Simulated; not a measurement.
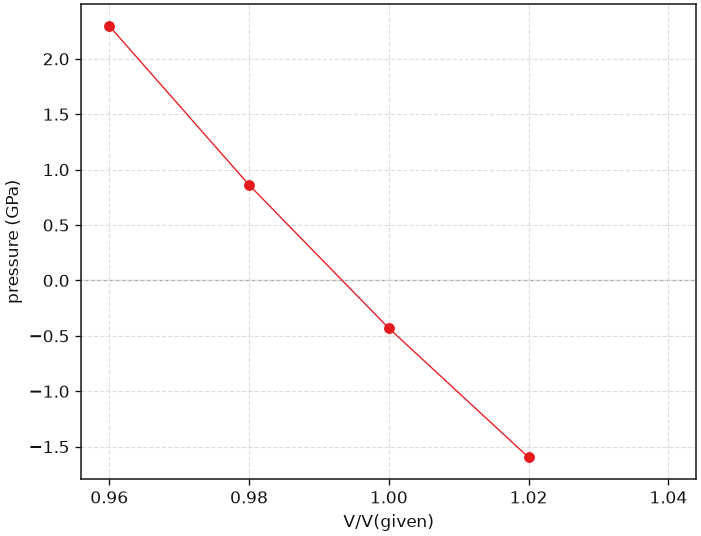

The plot gives the computed pressure against V/V(given) for ScBi, space group Fm-3m (No. 225).

Cell as given: a = 4.260 Å, b = 4.260 Å, c = 4.260 Å, α = 60.00°, β = 60.00°, γ = 60.00°; 2 atoms.

Calculation: periodic Kohn-Sham DFT of a crystal at fixed atoms, scaled to the stated factor times the given cell; pressure positive in compression. Level: r2SCAN, no spin-orbit coupling.

- method: frozen-core PAW
- relativity: scalar
- k mesh: 10×10×10
- occupations: Fermi–Dirac
- smearing width: 0.08 eV
- wave cutoff: 500 eV
- PAW set: soft_2

V(given) is 27.33 Å³/atom.

The point at V/V(given) 1.04 is left out of the plot. What does the calculation give there?

```json
{"V/V(given)": "1.04", "pressure (GPa)": "-2.648"}
```

Caveats: PAW files made with PBE; no spin-orbit coupling on heavy atoms.

Time and hardware: 5 timed runs behind this (inputs of 2 atoms) took 7.9 to 19 s of wall time each (median 8.5 s), on one thread (processor not recorded). The program was a development build.
